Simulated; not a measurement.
LiF (interface cell)

```yaml
crystal:
  lattice:
    - [2.87585, 0.00000, 0.00000]
    - [0.00000, 2.87585, 0.00000]
    - [0.00000, 0.00000, 21.01891]
  atoms:
    - { symbol: Li, position: [0.00000, 0.00000, 0.04491] }
    - { symbol: Li, position: [0.50000, 0.50000, 0.13863] }
    - { symbol: F, position: [0.00000, 0.00000, 0.13933] }
    - { symbol: F, position: [0.50000, 0.50000, 0.04160] }
    - { symbol: Li, position: [0.00000, 0.00000, 0.23637] }
    - { symbol: Li, position: [0.50000, 0.50000, 0.33009] }
    - { symbol: F, position: [0.00000, 0.00000, 0.33340] }
    - { symbol: F, position: [0.50000, 0.50000, 0.23567] }
    - { symbol: F, position: [0.00000, 0.00000, 0.54160] }
    - { symbol: F, position: [0.50000, 0.50000, 0.63933] }
    - { symbol: Li, position: [0.00000, 0.00000, 0.63863] }
    - { symbol: Li, position: [0.50000, 0.50000, 0.54491] }
    - { symbol: F, position: [0.00000, 0.00000, 0.73567] }
    - { symbol: F, position: [0.50000, 0.50000, 0.83340] }
    - { symbol: Li, position: [0.00000, 0.00000, 0.83009] }
    - { symbol: Li, position: [0.50000, 0.50000, 0.73637] }
```

Level of theory: DFT PBE, scalar-relativistic, plane waves, PAW.

### What will maps of the valence pseudo-density and electron localisation function show?

Li–F (2.03 Å): ρ at the midpoint is about 0.26 e/Å³; the ELF peaks at about 0.80 in the valence shell of F, 0.6 Å from its nucleus, and falls to about 0 next to Li; a closed-shell, largely ionic contact.

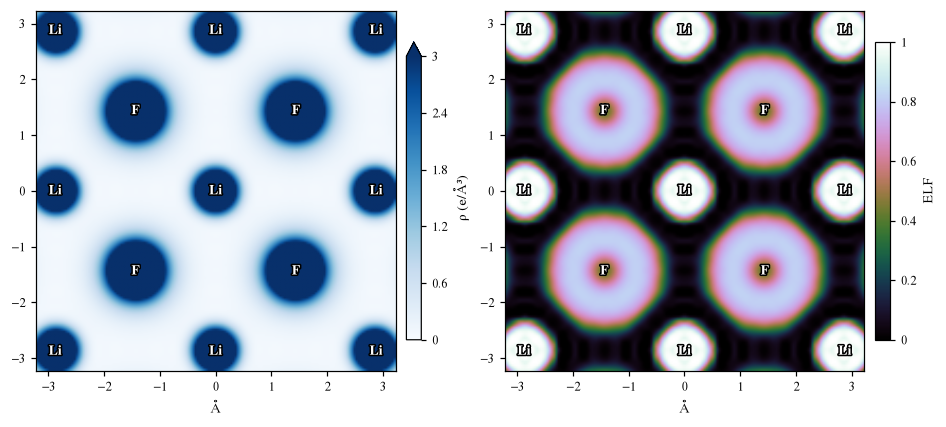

Computed valence pseudo-density and electron localisation function on the (001) plane of the calculation cell, in this order. 

Time and hardware: the PBE cell relaxation behind this (16 atoms in its input) needed 4.8 min on 2 threads of Arm Neoverse V1, with a peak memory of 0.57 GiB. The command was `dft run input.yaml --threads 2 --pin off --max-ram 5120MiB --backend cpu --events-out ev --progress --plain --runs-dir out`. The host was shared, so the time is rough. The program was a development build.
